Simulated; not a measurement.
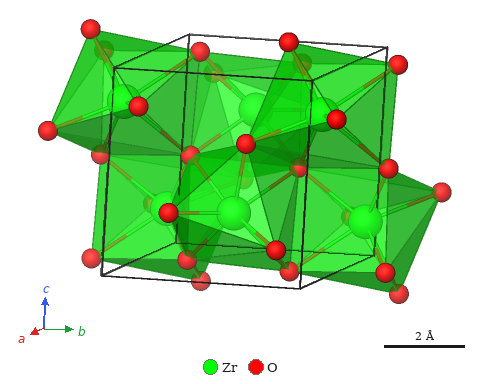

The crystal in a polyhedral representation, seen slightly off an axis. Thin lines show the conventional unit cell, with boundary atoms drawn in all their periodic places. Some atoms of the next cells are drawn as well.

ZrO2, space group P2_1/c (No. 14), a = 5.257 Å, b = 5.330 Å, c = 5.236 Å, α = 90.00°, β = 99.77°, γ = 90.00°. The model was built from a structure listed in the Materials Project. The cell was then strained or its atoms displaced on purpose. It went into a calculation with the program.

This one geometry was computed with an electronic-structure code (DFT, plane waves, PAW) at three levels of theory: PBE, r2SCAN and HSE06. It was relaxed with r2SCAN and then strained.

Q: Which level gives the highest pressure at this volume, and what does that say about its equilibrium volume?

A: Highest: PBE (-1.6 GPa), which points to the largest equilibrium volume. Lowest, with the smallest volume: HSE06 (-7.6 GPa). Levels within 0.5 GPa of each other can't be told apart.

Q: How does the band gap change with the level of theory?

A: PBE: a gap of 3.60 eV, indirect; r2SCAN: a gap of 4.08 eV, indirect; HSE06: a gap of 5.14 eV, indirect.

Q: Collect the results in a table.

A:
| level | cutoff (eV) | k-mesh of the run's cell | gap (eV) | pressure (GPa) |
| --- | --- | --- | --- | --- |
| PBE | 420 | 6×6×6 | 3.60 | -1.6 |
| r2SCAN | 500 | 6×6×6 | 4.08 | -5.2 |
| HSE06 | 420 | 4×4×4 | 5.14 | -7.6 |

Gaps are taken on the k-mesh, the band path or extra points of each run.

Wall time of the runs with 12 atoms in the input: PBE single point, 8.2 s; r2SCAN single point, 9.6 s; HSE06 single point, 1.8 min. They ran on one NVIDIA H100 GPU, with 2 threads of AMD EPYC 7R13 (Zen 3). This isn't a like-for-like benchmark. The hosts were shared, so the times are rough. The program was a development build.
